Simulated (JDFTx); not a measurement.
# Run report: Rh, phonon bands calculation

The run: phonon bands calculation of Rh (Fm-3m, 1 atom in the cell). Method and program: Kohn-Sham DFT of a periodic cell, PBEsol, PseudoDojo-SR-PBEsol-0.4.1-standard, no spin polarisation (JDFTx 1.7.0 (patched build)).

The structure derives from an entry of the Crystallography Open Database.

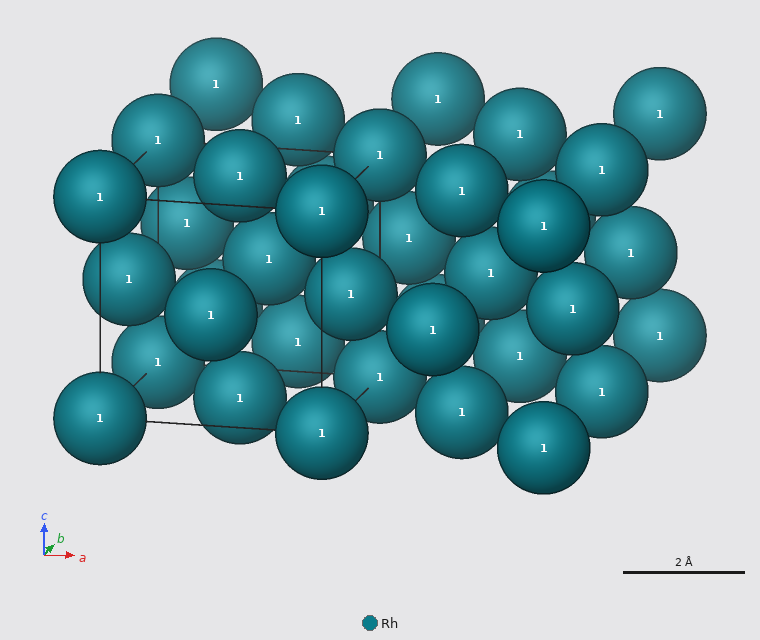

Figure 1. The structure as given in the input (spheres-only view of the cell 4 times as large as that of the calculation, set on its symmetry axes, repeated 2 × 2 × 1, seen slightly off an axis; atoms are numbered from 1 in the order of the input).

## The input
```
lattice Face-Centered Cubic 7.1728334512
coords-type Lattice
ion Rh     0.0000000000     0.0000000000     0.0000000000 1

ion-species pseudo/Rh.upf
elec-cutoff 44
elec-ex-corr gga-PBEsol
kpoint-folding 8 8 8
elec-smearing Fermi 0.0018374661
elec-n-bands 14
electronic-SCF nIterations 100 energyDiffThreshold 1e-09
electronic-minimize nIterations 30 energyDiffThreshold 1e-7
forces-output-coords Cartesian

dump-name phonon.$VAR
initial-state run.$VAR
dump-only
phonon supercell 2 2 2 dr 0.1 saveHsub no T 500
```

Hardware: 1 thread of AMD EPYC (Zen 3), 16 GiB of memory available, shared host.

Launch command:
```bash
phonon -c 1 -i phonon.in -o phonon.out
```

## Output
```
*************** JDFTx 1.7.0 (patched build) ***************

Input parsed successfully to the following command list (including defaults):
[... the input with its defaults ...]

---------- Setting up symmetries ----------

Found 48 point-group symmetries of the bravais lattice
Found 48 space-group symmetries with basis
Applied RMS atom displacement 0 bohrs to make symmetries exact.

---------- Initializing the Grid ----------
R =
[            0      3.58642      3.58642  ]
[      3.58642            0      3.58642  ]
[      3.58642      3.58642            0  ]
unit cell volume = 92.2597
G =
[   -0.87597    0.87597    0.87597  ]
[    0.87597   -0.87597    0.87597  ]
[    0.87597    0.87597   -0.87597  ]
Minimum fftbox size, Smin = [  32  32  32  ]
Chosen fftbox size, S = [  32  32  32  ]

---------- Exchange Correlation functional ----------
Initalized PBEsol GGA exchange.
Initalized PBEsol GGA correlation.

---------- Setting up pseudopotentials ----------
Width of ionic core gaussian charges (only for fluid interactions / plotting) set to 0

Reading pseudopotential file 'pseudo/Rh.upf':
  'Rh' pseudopotential, 'PBESOL' functional
  Generated using ONCVPSP code by D. R. Hamann
  17 valence electrons, 4 orbitals, 6 projectors, 1001 radial grid points, with lMax = 2
    4S    l: 0   occupation:  2.0   eigenvalue: -3.029281
    4P    l: 1   occupation:  6.0   eigenvalue: -1.851417
    4D    l: 2   occupation:  8.0   eigenvalue: -0.218779
    5S    l: 0   occupation:  1.0   eigenvalue: -0.158970
  Core radius for overlap checks: 1.34 bohrs.

Initialized 1 species with 1 total atoms.

Folded 1 k-points by 8x8x8 to 512 k-points.

---------- Setting up k-points, bands, fillings ----------
Reduced to 29 k-points under symmetry.
Computing the number of bands and number of electrons
Reading initial fillings from 'run.fillings'.
nElectrons:  17.000000   nBands: 14   nStates: 29

----- Setting up reduced wavefunction bases (one per k-point) -----
average nbasis = 1286.854 , ideal nbasis = 1286.131

---------- Setting up ewald sum ----------
Optimum gaussian width for ewald sums = 1.828365 bohr.
Real space sum over 2197 unit cells with max indices [  6  6  6  ]
Reciprocal space sum over 2197 terms with max indices [  6  6  6  ]

---------- Allocating electronic variables ----------
Reading eigenvalues from 'run.eigenvals'.
Initializing wave functions:  reading from 'run.wfns'

----- Initializing Supercell corresponding to k-point mesh -----
Lattice vector linear combinations in supercell:
[   8   0   0  ]
[   0   8   0  ]
[   0   0   8  ]
Supercell lattice vectors:
[  0  28.6913  28.6913  ]
[  28.6913  0  28.6913  ]
[  28.6913  28.6913  0  ]

----------- Energy evaluation at fixed state -------------
# Energy components:
   Eewald =      -92.3641367413328851
       EH =       18.7665582983043571
     Eloc =      -70.5220598609652995
      Enl =        6.9794291065665401
      Exc =      -18.8089132457067940
 Exc_core =        6.2676959448716456
       KE =       38.7353439286708365
-------------------------------------
     Etot =     -110.9460825695916526
       TS =        0.0005897351690852
-------------------------------------
        F =     -110.9466723047607388

Fcut=1e-08 reduced nBands from 14 to 10 per unit cell.

------- Configuring supercell and perturbation modes -------

---------- Setting up symmetries ----------

Found 48 point-group symmetries of the bravais lattice
Found 48 space-group symmetries with basis (with translations restricted to unit cells)
Applied RMS atom displacement 0 bohrs to make symmetries exact.

Finding maximally-symmetric orthogonal basis for displacements:
 [ +0.000000 +0.000000 +1.000000 ] |Stabilizer|: 8
 [ +0.000000 +1.000000 +0.000000 ] |Stabilizer|: 8
 [ -1.000000 +0.000000 +0.000000 ] |Stabilizer|: 8

6 signed perturbations of the unit cell reduced to 1 under symmetries:
Rh 0  [ +0.000000 +0.000000 +1.000000 ] 3.000000

Calculating unitary rotations of unit cell states under symmetries:
	Matrix elements valid for E < +1.618415 (Emax = +1.785946) due to incomplete degenerate subspaces.
	RMS unitarity error in valid subspaces: 4.659436e-07

########### Perturbed supercell calculation 1 of 1 #############

---------- Setting up symmetries ----------

Found 48 point-group symmetries of the bravais lattice
Found 8 space-group symmetries with basis
Applied RMS atom displacement 0 bohrs to make symmetries exact.

---------- Initializing the Grid ----------
R =
[            0      7.17283      7.17283  ]
[      7.17283            0      7.17283  ]
[      7.17283      7.17283            0  ]
unit cell volume = 738.078
G =
[  -0.437985   0.437985   0.437985  ]
[   0.437985  -0.437985   0.437985  ]
[   0.437985   0.437985  -0.437985  ]
Minimum fftbox size, Smin = [  64  64  64  ]
Chosen fftbox size, S = [  64  64  64  ]

---------- Exchange Correlation functional ----------
Initalized PBEsol GGA exchange.
Initalized PBEsol GGA correlation.

---------- Setting up pseudopotentials ----------
Width of ionic core gaussian charges (only for fluid interactions / plotting) set to 0

Reading pseudopotential file 'pseudo/Rh.upf':
  'Rh' pseudopotential, 'PBESOL' functional
  Generated using ONCVPSP code by D. R. Hamann
  17 valence electrons, 4 orbitals, 6 projectors, 1001 radial grid points, with lMax = 2
    4S    l: 0   occupation:  2.0   eigenvalue: -3.029281
    4P    l: 1   occupation:  6.0   eigenvalue: -1.851417
    4D    l: 2   occupation:  8.0   eigenvalue: -0.218779
    5S    l: 0   occupation:  1.0   eigenvalue: -0.158970
  Core radius for overlap checks: 1.34 bohrs.

Initialized 1 species with 8 total atoms.

Folded 1 k-points by 4x4x4 to 64 k-points.

---------- Setting up k-points, bands, fillings ----------
Adding inversion symmetry to k-mesh for non-inversion-symmetric unit cell.
Reduced to 13 k-points under symmetry.
Computing the number of bands and number of electrons
Calculating initial fillings.
nElectrons: 136.000000   nBands: 80   nStates: 13

----- Setting up reduced wavefunction bases (one per k-point) -----
average nbasis = 10294.828 , ideal nbasis = 10289.049

---------- Setting up ewald sum ----------
Optimum gaussian width for ewald sums = 2.585699 bohr.
Real space sum over 729 unit cells with max indices [  4  4  4  ]
Reciprocal space sum over 3375 terms with max indices [  7  7  7  ]

---------- Allocating electronic variables ----------
Skipped wave function initialization.

-------- Electronic minimization -----------
Will mix electronic density at each iteration.
	FillingsUpdate:  mu: +0.833545541  nElectrons: 136.000000
SCF: Cycle:  0   F: -886.945630227340644   dF: -1.499e-01   |Residual|: 6.364e-01   |deigs|: 1.641e-02
	FillingsUpdate:  mu: +0.833701031  nElectrons: 136.000000
SCF: Cycle:  1   F: -887.244202520905560   dF: -2.986e-01   |Residual|: 3.235e-01   |deigs|: 9.176e-03
	FillingsUpdate:  mu: +0.835506324  nElectrons: 136.000000
SCF: Cycle:  2   F: -886.394119179411632   dF: +8.501e-01   |Residual|: 5.632e-01   |deigs|: 2.485e-02
	FillingsUpdate:  mu: +0.837021823  nElectrons: 136.000000
SCF: Cycle:  3   F: -887.393814253216192   dF: -9.997e-01   |Residual|: 2.222e-01   |deigs|: 2.164e-02
	FillingsUpdate:  mu: +0.835683943  nElectrons: 136.000000
SCF: Cycle:  4   F: -887.518171992432713   dF: -1.244e-01   |Residual|: 1.157e-01   |deigs|: 5.698e-03
	FillingsUpdate:  mu: +0.835271615  nElectrons: 136.000000
SCF: Cycle:  5   F: -887.562553260440041   dF: -4.438e-02   |Residual|: 5.318e-02   |deigs|: 1.852e-03
	FillingsUpdate:  mu: +0.835201446  nElectrons: 136.000000
SCF: Cycle:  6   F: -887.569265670593381   dF: -6.712e-03   |Residual|: 2.815e-02   |deigs|: 8.358e-04
	FillingsUpdate:  mu: +0.835266361  nElectrons: 136.000000
SCF: Cycle:  7   F: -887.572045175041694   dF: -2.780e-03   |Residual|: 1.348e-02   |deigs|: 2.848e-04
	FillingsUpdate:  mu: +0.835274977  nElectrons: 136.000000
SCF: Cycle:  8   F: -887.572498719369719   dF: -4.535e-04   |Residual|: 8.861e-03   |deigs|: 1.012e-04
	FillingsUpdate:  mu: +0.835280136  nElectrons: 136.000000
SCF: Cycle:  9   F: -887.572851072792787   dF: -3.524e-04   |Residual|: 7.528e-04   |deigs|: 9.777e-05
	FillingsUpdate:  mu: +0.835266007  nElectrons: 136.000000
SCF: Cycle: 10   F: -887.572852227005910   dF: -1.154e-06   |Residual|: 4.757e-04   |deigs|: 1.602e-05
	FillingsUpdate:  mu: +0.835265288  nElectrons: 136.000000
SCF: Cycle: 11   F: -887.572853439575852   dF: -1.213e-06   |Residual|: 9.648e-05   |deigs|: 3.606e-06
	FillingsUpdate:  mu: +0.835267511  nElectrons: 136.000000
SCF: Cycle: 12   F: -887.572853495940194   dF: -5.636e-08   |Residual|: 1.005e-04   |deigs|: 2.659e-06
	FillingsUpdate:  mu: +0.835268715  nElectrons: 136.000000
SCF: Cycle: 13   F: -887.572853547279124   dF: -5.134e-08   |Residual|: 4.886e-05   |deigs|: 1.684e-06
	FillingsUpdate:  mu: +0.835268411  nElectrons: 136.000000
SCF: Cycle: 14   F: -887.572853562224509   dF: -1.495e-08   |Residual|: 2.198e-05   |deigs|: 8.239e-07
	FillingsUpdate:  mu: +0.835268424  nElectrons: 136.000000
SCF: Cycle: 15   F: -887.572853567897482   dF: -5.673e-09   |Residual|: 1.121e-05   |deigs|: 3.477e-07
	FillingsUpdate:  mu: +0.835268365  nElectrons: 136.000000
SCF: Cycle: 16   F: -887.572853569962035   dF: -2.065e-09   |Residual|: 9.955e-06   |deigs|: 2.801e-07
	FillingsUpdate:  mu: +0.835268412  nElectrons: 136.000000
SCF: Cycle: 17   F: -887.572853571101859   dF: -1.140e-09   |Residual|: 2.493e-06   |deigs|: 2.799e-07
	FillingsUpdate:  mu: +0.835268372  nElectrons: 136.000000
SCF: Cycle: 18   F: -887.572853571369478   dF: -2.676e-10   |Residual|: 5.045e-06   |deigs|: 2.078e-07
	FillingsUpdate:  mu: +0.835268350  nElectrons: 136.000000
SCF: Cycle: 19   F: -887.572853571585028   dF: -2.156e-10   |Residual|: 1.544e-06   |deigs|: 2.687e-07
SCF: Converged (|Delta E|<1.000000e-09 for 2 iters).

Setting wave functions to eigenvectors of Hamiltonian
Energy change: 6.56083e-05 / unit cell
RMS force: 0.00252653

Applied translational invariance (net force) relative correction: 0.000738041

Refining force matrix in reciprocal space:
	Corrected hermiticity relative error: 6.2231e-17
	Corrected translational invariance relative error: 9.11328e-17

Finalizing force matrix in real space:
	Corrected gamma-point derivative relative error: 3.91905e-18
	Hermiticity relative error: 1.7149e-18
	Translational invariance relative error: 4.21248e-17

Phonon free energy components (per unit cell) at T = 500 K:
	ZPE:          0.001093
	Evib:         0.004839
	TSvib:        0.008653
	Avib:        -0.003815

Done!
```

## Results in brief

| quantity | value |
| --- | --- |
| outcome | converged |
| space group (tolerance 0.01 Å) | Fm-3m (225) |
| wall time | 5.1 min |
| peak memory | 0.47 GiB |

Points of doubt noted for this run: coarse mesh; small supercell.
